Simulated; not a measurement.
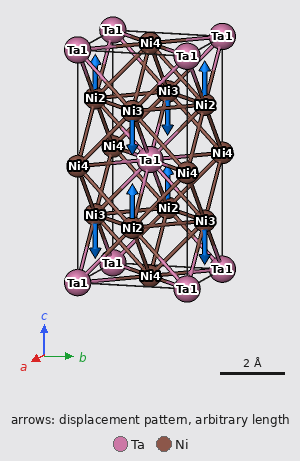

One vibrational mode of a crystal of TaNi$_{3}$ at the zone centre. Displacements are drawn as blue arrows; their common scale and sign are arbitrary. A ball-and-stick model of the conventional cell (2 times the calculation's cell), seen slightly off an axis. Lengths and directions refer to the drawn axes.

All numbers below come from an electronic-structure code, DFT PBE, scalar-relativistic, plane waves, PAW.

The input:
```yaml
crystal:
  lattice:
    - [-1.8200030976, 1.8200030976, 3.7452736514]
    - [1.8200030976, -1.8200030976, 3.7452736514]
    - [1.8200030976, 1.8200030976, -3.7452736514]
  atoms:
    - { symbol: Ta, position: [0.0, 0.0, 0.0] }
    - { symbol: Ni, position: [0.75, 0.25, 0.5] }
    - { symbol: Ni, position: [0.25, 0.75, 0.5] }
    - { symbol: Ni, position: [0.5, 0.5, 0.0] }
basis:
  ecutwfc: 420
kpoints:
  mp_grid: { grid: [18, 18, 18] }
hamiltonian:
  xc: pbe
scf:
  occupations: { method: fermi_dirac, width: 0.15 }
output:
  eigenvalues: true
phonons:
  method: dfpt
  eigenvectors: true
```

Run as
```bash
dft run input.yaml --threads 4 --pin off --max-ram 8192MiB --backend cpu --events-out ev --progress --plain --runs-dir out
```

The frequencies depend somewhat on the k-mesh and the smearing.

Q: What mode is this, and where does it lie in the spectrum?

A: This is the B₁g mode at 6.31 THz, optical level 4 of 6, counted from below, Raman-active by symmetry. The Ta and Ni (2b) atoms stay at rest; all motion is along c; atoms of one kind move against one another, with no net shift of their sublattice.

Timing: the PBE phonon run behind this took 11 min of wall time on 4 threads of Intel Xeon at 2.7 GHz, with a peak memory of 5.1 GiB. The host was shared, so the time is rough. The program was a development build.
